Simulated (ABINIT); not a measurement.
The ABINIT input:

```
# Datasets: ground state, then fixed potential
ndtset 2

# Pseudopotentials
pp_dirpath "./"
pseudos "N.GGA_PBE-JTH.xml, B.GGA_PBE-JTH.xml"

# Structure
acell 3*1.0
rprim
     4.8262463860     0.0000000000     0.0000000000
    -2.4131231931     4.1796519752     0.0000000000
     0.0000000000     0.0000000000     7.9875983185
ntypat 2
znucl 7 5
natom 4
typat 1 1 2 2
xred
     0.3333333333     0.6666666667     0.1252760000
     0.6666666667     0.3333333333     0.6252760000
     0.3333333333     0.6666666667     0.4997240000
     0.6666666667     0.3333333333     0.9997240000

# Plane-wave basis
ecut 26.0
pawecutdg 48.0
pawxcdev 0

# Exchange and correlation
ixc -116133

# Bands and occupations
occopt 3
tsmear 0.00183747

# SCF cycle
nstep 100

# Output
iomode 3
prtwf 0
prteig 0
prtebands 0
enunit 1
prtden1 1

# Dataset 1
kptopt1 1
ngkpt1 12 12 6
nshiftk1 1
shiftk1 0.0 0.0 0.0
nband1 12
tolvrs1 1.0e-9

# Dataset 2: bands along G-M-K-G-A-L-H-A
iscf2 -2
getden2 1
nband2 18
nbdbuf2 4
tolwfr2 1.0e-11
kptopt2 -7
ndivsm2 8
prteig2 1
prtvol2 -3
kptbounds2
     0.0000000000     0.0000000000     0.0000000000
     0.5000000000     0.0000000000     0.0000000000
     0.3333333333     0.3333333333     0.0000000000
     0.0000000000     0.0000000000     0.0000000000
     0.0000000000     0.0000000000     0.5000000000
     0.5000000000     0.0000000000     0.5000000000
     0.3333333333     0.3333333333     0.5000000000
     0.0000000000     0.0000000000     0.5000000000
```

System: wurtzite BN, space group P6_3mc (No. 186), 4 atoms in the cell.

Method: PBEsol, JTH PAW PBE v2.0, no spin polarisation, no spin-orbit coupling, 12×12×6 k mesh, 707 eV cutoff, Fermi-Dirac smearing of 0.05 eV (ABINIT 10.8.3 (patched build)).

Predict the main features of the band structure and density of states. The path is Γ–M–K–Γ–A–L–H–A.

The material is gapped. The gap along this path is 4.96 eV and indirect, from the valence-band top at Γ to the conduction-band bottom at K; the smallest direct gap is 8.12 eV, between Γ and M. Two bands meet at the valence-band top at Γ: it is doubly degenerate (spin aside). The direct gaps are 9.96 eV at L, 10.38 eV at K and 8.25 eV at Γ.

The PAW data sets were made with another functional. LDA, GGA and most meta-GGA functionals understate gaps. The cell is at −6 GPa in this functional. The usual form of BN is layered hexagonal.

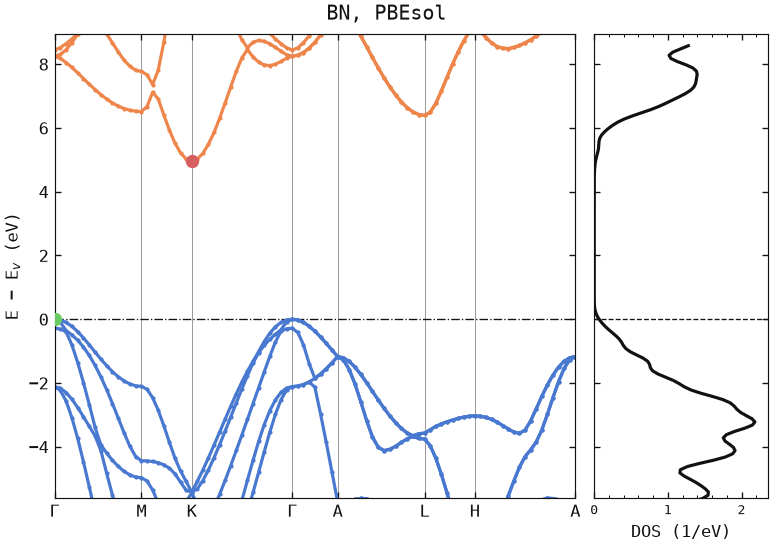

Band structure and density of states. Energies are counted from the top of the valence band. The path runs straight from each named point to the next. The DOS curve is built from the levels of the k mesh with Gaussians 0.55 eV wide, which also blur the band edges; ripples of that width can come from the mesh.

Run time: the PBEsol band structure behind this (4 atoms in its input) took 45 s (wall time) on one thread of Arm Neoverse V2. Command: `abinit run.abi > log 2>&1`. The host was shared, so the time is rough.
